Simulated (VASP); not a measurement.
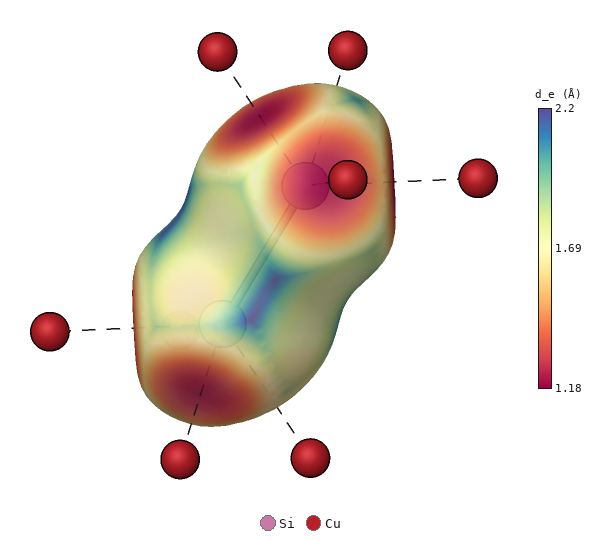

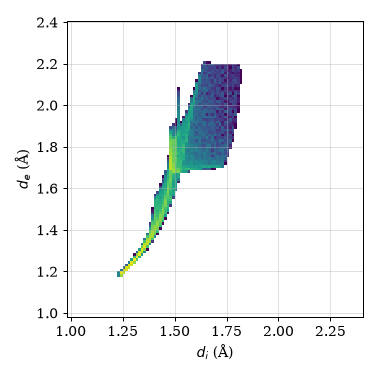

Hirshfeld surface computed for one Si2 unit (covalently bonded non-metal atoms) in LaCu$_{2}$Si$_{2}$ in space group I4/mmm, coloured by d_e. Dashed lines lead to the closest neighbours outside. The second picture is its fingerprint plot, coloured by area on a logarithmic scale (dark little, yellow much).

The surface is where the fragment's share of the procrystal density (the sum of the densities of spherically averaged neutral Hartree-Fock atoms) equals one half. d_i and d_e are the distances from the surface to the nearest nucleus inside and outside. From Rb on the atoms have core potentials, so only their outer electrons count.

The cell is taken from a cell listed in the Materials Project, as set up for an electronic-structure calculation.

```
La Cu Si
1.0
     4.14336    0.00000    0.00000
     0.00000    4.14336    0.00000
     0.00000    0.00000    9.88988
La Cu Si
2 4 4
Direct
  0.00000 0.00000 0.00000
  0.50000 0.50000 0.50000
  0.00000 0.50000 0.25000
  0.50000 0.00000 0.25000
  0.50000 0.00000 0.75000
  0.00000 0.50000 0.75000
  0.00000 0.00000 0.37663
  0.50000 0.50000 0.12337
  0.50000 0.50000 0.87663
  0.00000 0.00000 0.62337
```

What is the shortest distance from the fragment to an atom outside it?

Answer. Si–Cu, 2.42 Å.

How is the surface shared among contacts (nearest atom inside ··· nearest atom outside)?

Answer. Si···Cu 69 %, Si···La 31 %. The surface faces 12 neighbours with more than 2 % of its area each: 8 Cu + 4 La.

Give the size and shape of the surface.

Answer. It encloses about 26.2 Å³, has an area of about 47 Å² and a globularity of 0.91 (1 for a sphere).

Where does the fingerprint reach closest to the origin?

Answer. The smallest d_i + d_e is about 2.4 Å, which belongs to the shortest contact, Si···Cu at 2.42 Å; d_e runs from 1.18 to 2.20 Å.

The PBE single point behind this (5 atoms in its input) took 5.6 min on one MPI rank of AMD EPYC 9R45 (Zen 5). Launch command: `mpirun -np 1 vasp_std > vasp.out`. The host was shared with other jobs.
